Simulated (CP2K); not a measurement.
## Energy of LaBi along an even scaling of the cell

System: LaBi (Fm-3m, 2 atoms in the cell).
Method: Kohn-Sham DFT of a periodic cell, PBEsol, GTH-PBE with UZH-TZVP basis, no spin polarisation (CP2K 2026.2).

The 6 runs differ only in the geometry, by an even scaling of the cell at fixed fractional positions. The structure derives from an entry of the Crystallography Open Database.

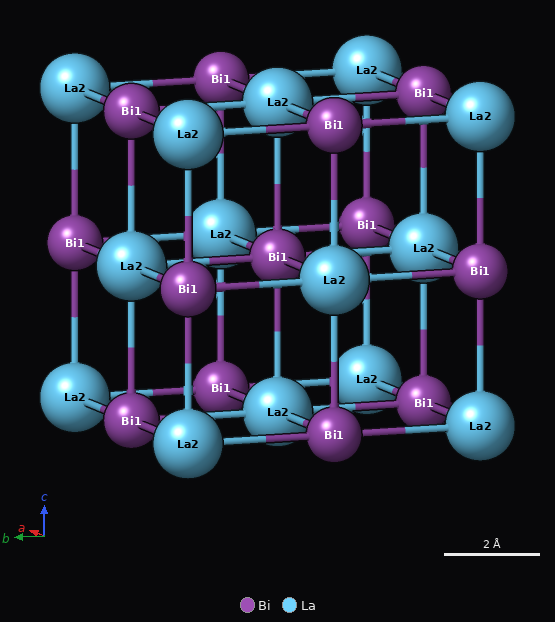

Figure 1. The structure of run 4 (ball-and-stick view of the cell 4 times as large as that of the calculation, set on its symmetry axes, seen at an oblique angle; atoms are numbered from 1 in the order of the input). An atom can appear more than once, as a periodic image.

### Input of run 4
```
&GLOBAL
  PROJECT labi_eos
  RUN_TYPE ENERGY_FORCE
  PRINT_LEVEL LOW
&END GLOBAL
&FORCE_EVAL
  METHOD QS
  STRESS_TENSOR ANALYTICAL
  &DFT
    BASIS_SET_FILE_NAME BASIS_MOLOPT_UZH
    BASIS_SET_FILE_NAME BASIS_MOLOPT_UCL
    POTENTIAL_FILE_NAME POTENTIAL_UZH
    WFN_RESTART_FILE_NAME previous-RESTART.kp
    &MGRID
      CUTOFF 450
      REL_CUTOFF 60
      NGRIDS 4
    &END MGRID
    &QS
      METHOD GPW
      EPS_DEFAULT 1.0E-10
    &END QS
    &KPOINTS
      SCHEME MONKHORST-PACK 7 7 7
      GAMMA_CENTERED T
      SYMMETRY T
      SYMMETRY_BACKEND SPGLIB
    &END KPOINTS
    &SCF
      SCF_GUESS RESTART
      EPS_SCF 1.0E-6
      MAX_SCF 100
      ADDED_MOS 15
      CHOLESKY OFF
      EPS_EIGVAL 1.0E-7
      &DIAGONALIZATION ON
        ALGORITHM STANDARD
      &END DIAGONALIZATION
      &MIXING ON
        METHOD BROYDEN_MIXING
        ALPHA 0.4
        BETA 1.5
        NBUFFER 8
      &END MIXING
      &SMEAR ON
        METHOD FERMI_DIRAC
        ELECTRONIC_TEMPERATURE 580.23
      &END SMEAR
    &END SCF
    &XC
      &XC_FUNCTIONAL
        &GGA_X_PBE_SOL
        &END GGA_X_PBE_SOL
        &GGA_C_PBE_SOL
        &END GGA_C_PBE_SOL
      &END XC_FUNCTIONAL
    &END XC
    &PRINT
      &KPOINTS ON
      &END KPOINTS
      &MULLIKEN ON
      &END MULLIKEN
      &MO ON
        ENERGIES T
        OCCUPATION_NUMBERS T
        &EACH
          QS_SCF 0
        &END EACH
        ADD_LAST NUMERIC
      &END MO
    &END PRINT
  &END DFT
  &SUBSYS
    &CELL
      A 4.6728996695 0.0000000000 0.0000000000
      B 2.3364498347 4.0468498231 0.0000000000
      C 2.3364498347 1.3489499410 3.8154066032
      PERIODIC XYZ
    &END CELL
    &COORD
      SCALED
      Bi  0.5000000000 0.5000000000 0.5000000000
      La  0.0000000000 0.0000000000 0.0000000000
    &END COORD
    &KIND Bi
      BASIS_SET TZVP-MOLOPT-PBE-GTH-q5
      POTENTIAL GTH-PBE-q5
    &END KIND
    &KIND La
      BASIS_SET TZVP-MOLOPT-SR-GTH-q11
      POTENTIAL GTH-PBE-q11
      POTENTIAL_FILE_NAME GTH_POTENTIALS
    &END KIND
    &PRINT
      &ATOMIC_COORDINATES ON
      &END ATOMIC_COORDINATES
      &CELL ON
      &END CELL
      &SYMMETRY ON
      &END SYMMETRY
    &END PRINT
  &END SUBSYS
  &PRINT
    &FORCES ON
    &END FORCES
    &STRESS_TENSOR ON
    &END STRESS_TENSOR
  &END PRINT
&END FORCE_EVAL
```

Command:
```bash
OMP_NUM_THREADS=1 cp2k.psmp -i labi_eos.inp -o labi_eos.out
```

Lattice vectors (Å) and fractional positions of run 4:
```
   4.672900    0.000000    0.000000
   2.336450    4.046850    0.000000
   2.336450    1.348950    3.815407
Bi  0.500000  0.500000  0.500000
La  0.000000  0.000000  0.000000
```

Run 5 differs from it as follows:
```diff
-      A 4.6728996695 0.0000000000 0.0000000000
-      B 2.3364498347 4.0468498231 0.0000000000
-      C 2.3364498347 1.3489499410 3.8154066032
+      A 4.7032440241 0.0000000000 0.0000000000
+      B 2.3516220120 4.0731288051 0.0000000000
+      C 2.3516220120 1.3577096017 3.8401826649
```

### Results, with one run withheld

```csv
run,volume per atom (Å³),"free energy per atom, from the lowest run given (meV)",pressure (GPa)
1,33.246,48.58,5.48
2,33.954,27.70,4.00
3,34.661,13.05,2.66
4,36.076,0.00,0.37
5,36.783,?,?
6,37.490,5.28,−1.50
```

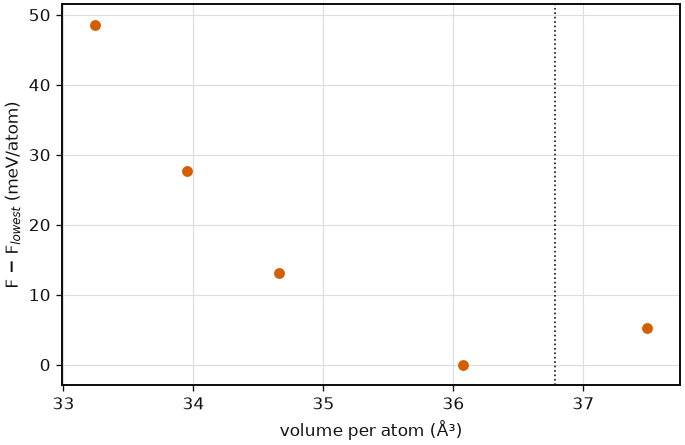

Figure 2. Free energy per atom of the runs given; the dotted line marks run 5.

Fit the runs given and predict run 5.

A cubic polynomial in V^(−2/3) (the Birch–Murnaghan form), fitted to the 5 runs given, misses them by under 0.01 meV per atom. With x = V^(−2/3) − 0.09340 Å⁻², it reads F = 7.6243 + 7073.8 x + 1.5831e+06 x² + 1.5744e+06 x³ (meV per atom). At run 5 it gives 0.58 meV per atom, and the run itself gives 0.58. The slope of the fit gives a pressure −dF/dV of −0.61 GPa there, and the run prints −0.61 GPa. The fit has its minimum at 36.333 Å³ per atom, where V d²F/dV² gives 51.2 GPa: the bulk modulus at this level, since symmetry fixes the shape and the positions.

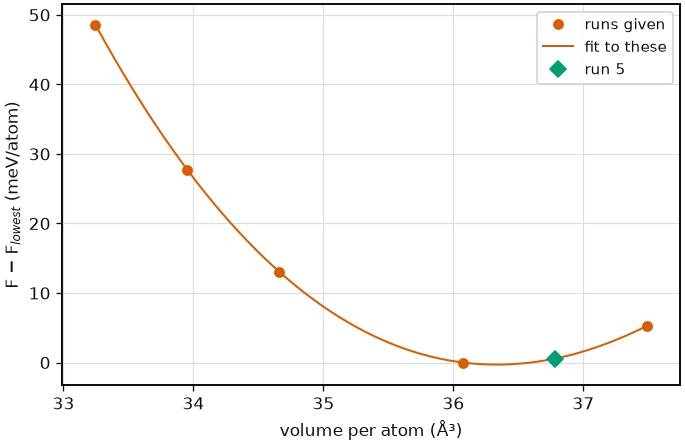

Figure 3. The fit and the withheld run.

### Some lines of the output (run 5)
```
[...]
 CELL| Volume [angstrom^3]:                                            73.566067
 CELL_REF| Volume [angstrom^3]:                                        73.566067
                        Smear method:                                FERMI_DIRAC
  Step     Update method      Time    Convergence         Total energy    Change
  Fermi energy:                                                 0.22943286621047
  Total energy:                                               -37.17304115945560
  Total energy (extrapolated to T->0):                        -37.17296828094481
 MO| E(Fermi):            0.229433 a.u.          6.243186 eV
```

Notes: Spin–orbit coupling is left out, which matters for Bi.

Time and hardware: 6 timed runs behind this (PBEsol single point; inputs of 2 atoms) took 62 to 90 s of wall time each (median 74 s), on one thread of Arm Neoverse V2. The hosts were shared with other jobs, which can slow a run.
